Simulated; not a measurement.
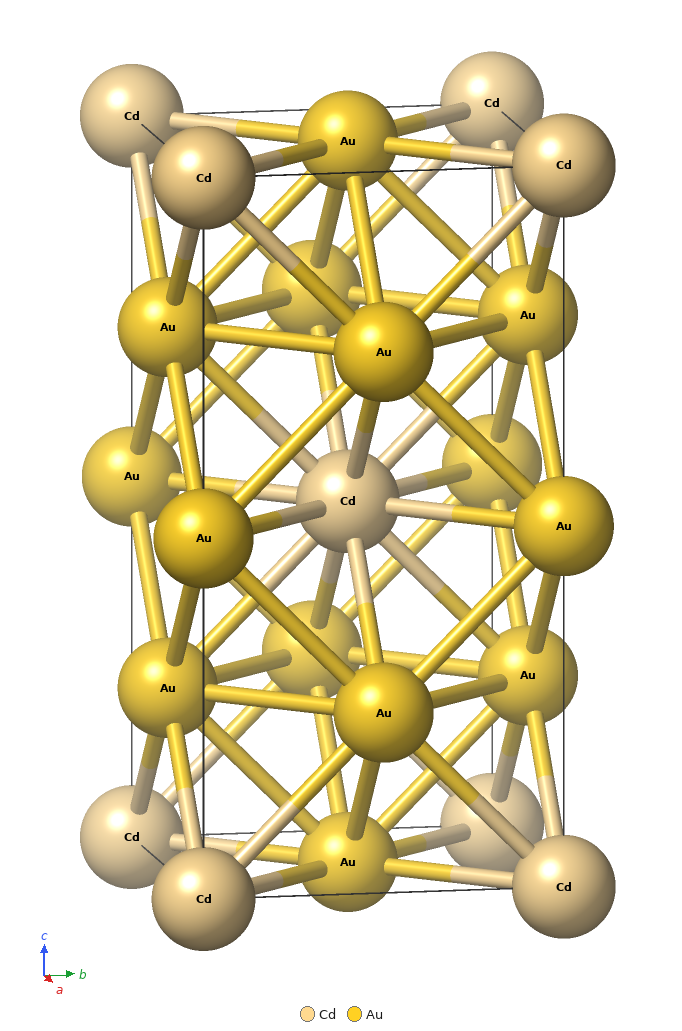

Drawn in the ball-and-stick manner and seen slightly off an axis. The edges of the conventional unit cell are marked. Cell: a = 4.21 Å, b = 4.21 Å, c = 8.38 Å, α = 90.00°, β = 90.00°, γ = 90.00°.

Provenance: a structure listed in the Materials Project. Earlier steps of the study may have refined or changed the cell and positions. It was run through an electronic-structure code as a DFT input.

What is this?

Formula: CdAu3. The symmetry is that of I4/mmm (No. 139), on a body-centred tetragonal lattice. Atoms per cell: 8 (2 Cd, 6 Au). The neighbours of Cd are twelve Au in a cuboctahedral arrangement at about 3.0 Å. The coordination shell of Au holds eight Au and four Cd in a cuboctahedral arrangement (about 3.0 Å to Au, 3.0 Å to Cd). The bonds build a three-dimensional framework.

Electronic-structure method: DFT PBE, scalar-relativistic, plane waves, PAW. Parameters: a 420 eV plane-wave basis, k-points about 0.15 Å⁻¹ apart, Gaussian smearing of 0.1 eV, no spin polarisation.

Is it conducting or gapped at this level?

A metal: bands cross the Fermi level.

How charged are the atoms, by the Bader scheme?

Cd +0.64 e; Au -0.21 e.

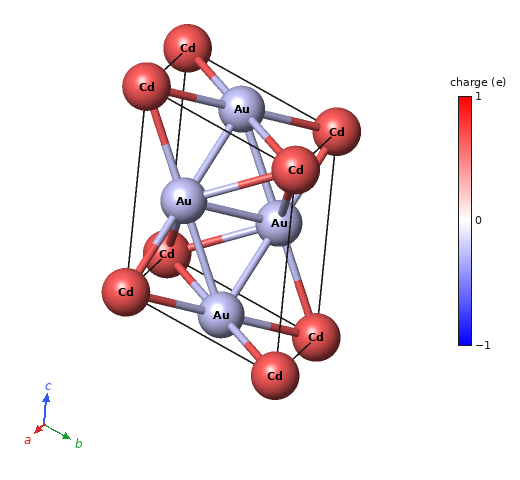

The atoms coloured by those charges. The run's cell of 4 atoms is drawn in a reduced setting, so axes and origin can differ from the first picture.

Can this geometry be taken as optimised?

Yes. All forces vanish to within 0.01 eV/Å. The pressure is 0.0 GPa, close to zero.

Run time: the PBE single point behind this (4 atoms in its input) took 91 s (wall time) on one thread (processor not recorded). The program was a development build.
